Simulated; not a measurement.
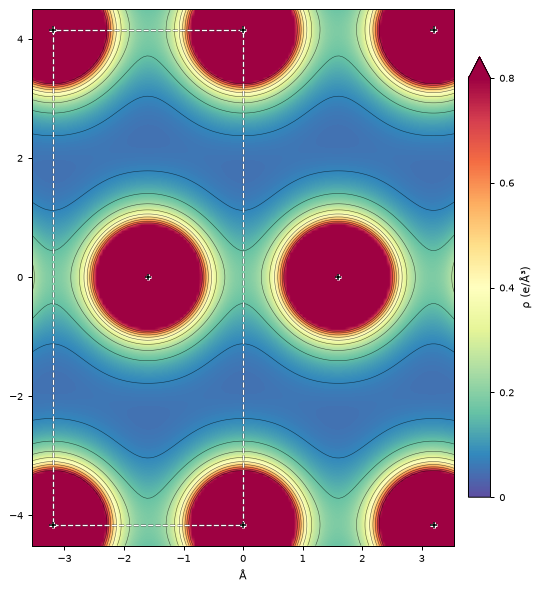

The valence charge density (pseudo) on a plane through atoms (crosses mark nuclei in the plane).

Theory: Kohn-Sham DFT of a periodic cell, r2SCAN0, built-in PAW.

Candidates:
A. Se, a = 4.37 Å, b = 4.37 Å, c = 4.95 Å, α = 90.00°, β = 90.00°, γ = 120.00°. Space group P3₁21; not relaxed (largest force 0.4 eV/Å).
B. Sn, a = 5.88 Å, b = 5.88 Å, c = 3.20 Å, α = 90.00°, β = 90.00°, γ = 90.00°. Space group I4₁/amd; a cell that goes back to a database of computed crystals (as listed there, or changed since), not necessarily the ambient phase.

**Which candidate gave the map?**

Candidate B: Sn on the (110) plane of the conventional cell, which holds Sn. Sn–Sn (3.20 Å): ρ is about 0.19 e/Å³ halfway.

Time and hardware: of two timed runs behind this, the shorter needed 33 s of wall time and the longer 49 s, on 2 threads of Arm Neoverse V2 or Intel Xeon Platinum 8375C (Ice Lake). Shared hosts; development build.
